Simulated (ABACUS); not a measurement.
System: PtS, space group P4_2/mmc, 4 atoms in the cell.

```cif
data_structure
_symmetry_space_group_name_H-M 'P 1'
_symmetry_Int_Tables_number 1
_cell_length_a 3.4945
_cell_length_b 3.4945
_cell_length_c 6.1163
_cell_angle_alpha 90.000
_cell_angle_beta 90.000
_cell_angle_gamma 90.000
_cell_volume 74.69
loop_
_atom_site_label
_atom_site_type_symbol
_atom_site_fract_x
_atom_site_fract_y
_atom_site_fract_z
_atom_site_occupancy
Pt1 Pt 0.00000 0.50000 0.00000 1
Pt2 Pt 0.50000 0.00000 0.50000 1
S1 S 0.00000 0.00000 0.25000 1
S2 S 0.00000 0.00000 0.75000 1
```

Computed with ABACUS: r2SCAN, SG15 ONCV 1.2 PBE, no spin polarisation, no spin-orbit coupling, 1320 eV cutoff, Fermi-Dirac smearing of 0.05 eV.

Predict the main features of the band structure. The path is Γ–X–M–Γ–Z–R–A–Z|X–R|M–A.

A semiconductor. The gap along this path is 0.73 eV and direct: both edges lie at M. Two bands meet at the valence-band top at M: it is doubly degenerate (spin aside). The top valence band spans 1.7 eV and the lowest conduction band 3.0 eV. The direct gaps are 0.73 eV at M, 2.85 eV at R and 1.94 eV at X.

The density is read from an earlier self-consistent run, whose mesh may be coarse. The potentials were made for another functional. Spin-orbit coupling is left out, which matters for Pt. LDA, GGA and most meta-GGA functionals understate gaps. The cell comes from a database of computed structures, and whether it is the stable form of this composition wasn't checked.

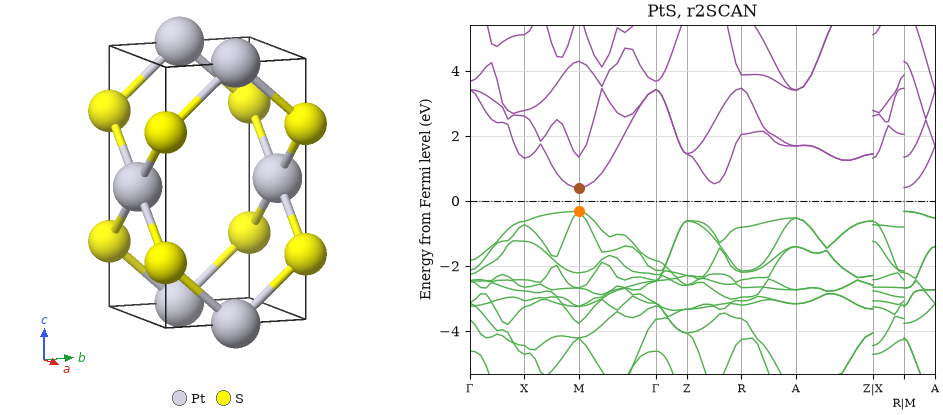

Band structure, beside the structure. Energies are counted from the Fermi level.

Cost: a run of the ABACUS calculation behind this (4 atoms in its input, one SCF iteration) took 2.3 min of wall time on 4 MPI ranks of AMD EPYC 7R43 (Zen 3). The command was `OMP_NUM_THREADS=1 mpirun -np 4 abacus > log`. The host was shared, so the time is rough.
